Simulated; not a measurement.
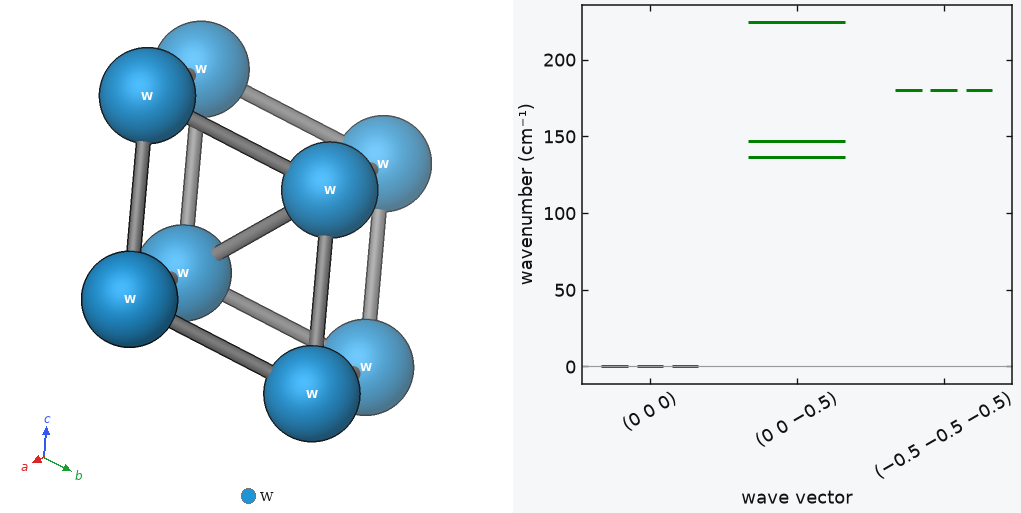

Plotted: phonon frequencies at several wave vectors (in fractions of the reciprocal vectors of the given cell) for W, space group Im-3m (No. 229). Imaginary frequencies are drawn as negative. The cell is drawn beside the plot.

Starting cell:
```xyz
1
Lattice="-1.5812 1.5812 1.5812 1.5812 -1.5812 1.5812 1.5812 1.5812 -1.5812" Properties=species:S:1:pos:R:3 pbc="T T T"
W     0.0000    0.0000    0.0000
```

Method: harmonic phonon frequencies at the irreducible points of a q mesh with atoms at rest in the given cell, q in fractions of the reciprocal cell vectors, no long-range term at q = 0, imaginary frequencies are negative, the first points where there are many; plane waves with PAW datasets. Level: PBE, no spin polarisation.

| setting | value |
| --- | --- |
| wave cutoff | 420 eV |
| k mesh | 20×20×20 |
| occupations | Fermi–Dirac |
| smearing width | 0.15 eV |
| volume relative to the relaxed cell | 0.98 |
| phonon method | linear response |
| q mesh | 2×2×2 |

Question: What do the frequencies say about stability?

Answer: No frequency is imaginary, so the structure is stable to these displacements at the wave vectors computed.

Question: Where does the highest mode lie?

Answer: The highest mode among the wave vectors computed lies at 224.5 cm⁻¹, at (0 0 −0.5).

Keep in mind: levels loosely converged; metal sensitive to the k mesh.

The computed values:

```tsv
at	frequency (cm⁻¹)
(0 0 0)	0.0
(0 0 0)	0.0
(0 0 0)	0.0
(0 0 -0.5)	136.2
(0 0 -0.5)	146.9
(0 0 -0.5)	224.5
(-0.5 -0.5 -0.5)	180.1
(-0.5 -0.5 -0.5)	180.1
(-0.5 -0.5 -0.5)	180.1
```

Timing: a run of the PBE phonon calculation behind this took 77 s on one thread of Arm Neoverse V1, with a peak memory of 1.1 GiB. The command was `dft run input.yaml --threads 1 --pin off --max-ram 3072MiB --backend cpu --events-out ev --progress --plain --runs-dir out`. The host was shared, and the program was a development build.
